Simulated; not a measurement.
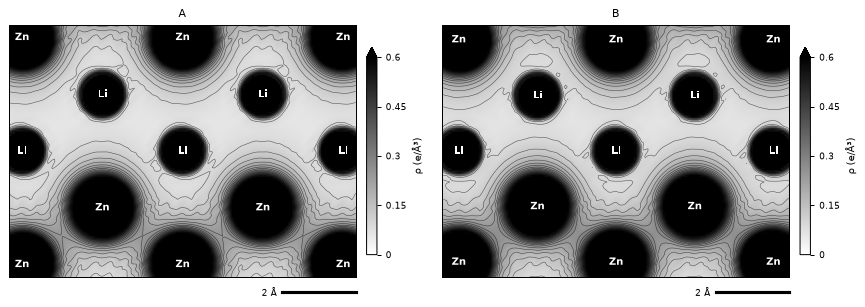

LiZn. The valence electron density of two cells that differ in size, on the (011̄) plane of each (indices in the axes of the calculation cell), at one length scale and on one colour scale; one has 13.7 and the other 14.6 Å³ an atom.

Level of theory: DFT PBE, scalar-relativistic, plane waves, PAW.

**Which panel shows the smaller cell, and what does the compression change?**

Panel B is the smaller cell, by 6 % in volume. From the larger cell to the smaller, Li–Li goes from 2.67 to 2.61 Å, and the density at its midpoint from 0.06 to 0.07 e/Å³; Li–Zn goes from 2.67 to 2.61 Å, and the density at its midpoint from 0.15 to 0.16 e/Å³; Zn–Zn goes from 2.67 to 2.61 Å, and the density at its midpoint from 0.24 to 0.26 e/Å³; the pressure goes from 0.0 to 3.0 GPa.

Wall-clock times with 4 atoms in the input: PBE single point, 6.6 s; PBE cell relaxation, 19 s. They ran on one thread of AMD EPYC 7R43 (Zen 3). This isn't a like-for-like benchmark. The hosts were shared, and the program was a development build.
